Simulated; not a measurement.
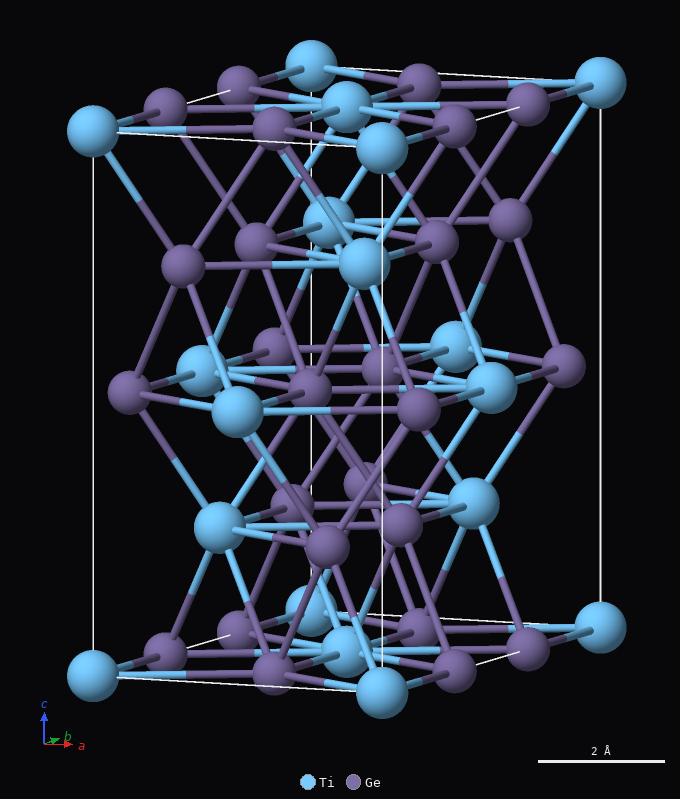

The crystal in a ball-and-stick representation, seen slightly off an axis. The edges of the conventional unit cell are marked. Cell: a = 5.03 Å, b = 8.62 Å, c = 8.75 Å, α = 90.00°, β = 90.00°, γ = 90.00°.

Starting structure: a structure as deposited in the Crystallography Open Database. Earlier steps of the study may have refined or changed the cell and positions. It was run through an electronic-structure code as a DFT input.

In words:

Chemical formula TiGe₂. The structure has Fddd (No. 70) symmetry and a face-centred orthorhombic lattice. Atoms per cell: 24 (8 Ti, 16 Ge). The Ti atoms are each bonded to ten Ge at about 2.6 to 2.9 Å. Ge is coordinated by five Ti and two Ge (about 2.6 to 2.9 Å to Ti, 2.6 Å to Ge). Not all metal-metal contacts are counted. The bonds build a three-dimensional framework.

Results below were computed with DFT r2SCAN, scalar-relativistic, plane waves, PAW; the settings were a basis cut at 500 eV, k-points about 0.16 Å⁻¹ apart, Gaussian smearing of 0.1 eV, no spin polarisation.

Does it come out as a metal, or with a gap?

A metal: bands cross the Fermi level.

State the Bader charges by element.

Ti +1.27 e; Ge -0.63 e.

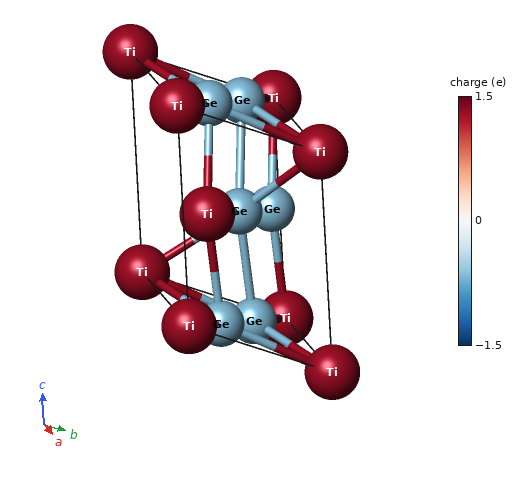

The atoms coloured by those charges. The run's cell of 6 atoms is drawn in a reduced setting, so axes and origin can differ from the first picture.

Is the structure in equilibrium?

Yes. All forces vanish to within 0.01 eV/Å. The pressure is 0.0 GPa, close to zero.

Timing: the r2SCAN single point behind this (6 atoms in its input) took 4 min of wall time on one thread of Intel Xeon 6975P-C (Granite Rapids). Launch command: `dft run input.yaml --threads 1 --pin off --max-ram 2560MiB --backend cpu --events-out ev --progress --plain --runs-dir out`. The host was shared, and the program was a development build.
